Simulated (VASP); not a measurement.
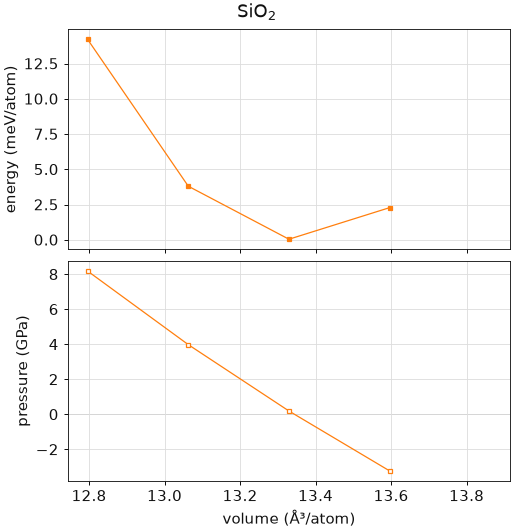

The picture above shows the energy and pressure against volume for SiO₂, space group P3_121 (No. 152).

Structure:
```
CELL_PARAMETERS angstrom
5.01583 0.00000 0.00000
-2.50792 4.34384 0.00000
0.00000 0.00000 5.50600
ATOMIC_POSITIONS crystal
Si 0.47576 0.00000 0.33333
Si 0.00000 0.47576 0.66667
Si 0.52424 0.52424 0.00000
O 0.84252 0.58537 0.87304
O 0.74285 0.15748 0.53970
O 0.41463 0.25715 0.20637
O 0.15748 0.74285 0.46030
O 0.58537 0.84252 0.12696
O 0.25715 0.41463 0.79363
```

Computed with VASP 6.6.1: plane-wave DFT, no spin polarisation; energies at scaled volumes of the given cell, shape and fractions fixed, counted from the fit's minimum, third-order Birch-Murnaghan fit. Level: PBE.

| setting | value |
| --- | --- |
| k mesh | 6×6×4 |
| occupations | Gaussian |
| smearing width | 0.02 eV |
| potentials | VASP PAW PBE potentials, recommended |
| wave cutoff | 520 eV |

The point at volume 13.86 Å³/atom is left out of the plot. What does the calculation give there?

```json
{"volume (Å³/atom)": "13.86", "energy (meV/atom)": "9.94", "pressure (GPa)": "-6.32"}
```

Limits of the calculation: the atomic fractions, and in a volume scan the shape, are frozen while scaling, which makes layered, chain and framework solids too stiff.

Time and hardware: 6 timed runs behind this (PBE equation of state; inputs of 9 atoms) took 57 s to 4.9 min of wall time each (median 59 s), on 4 MPI ranks of Intel Xeon Platinum 8375C (Ice Lake). Launch command: `mpirun -np 4 vasp_std > vasp.out`. The hosts were shared with other jobs, which can slow a run.
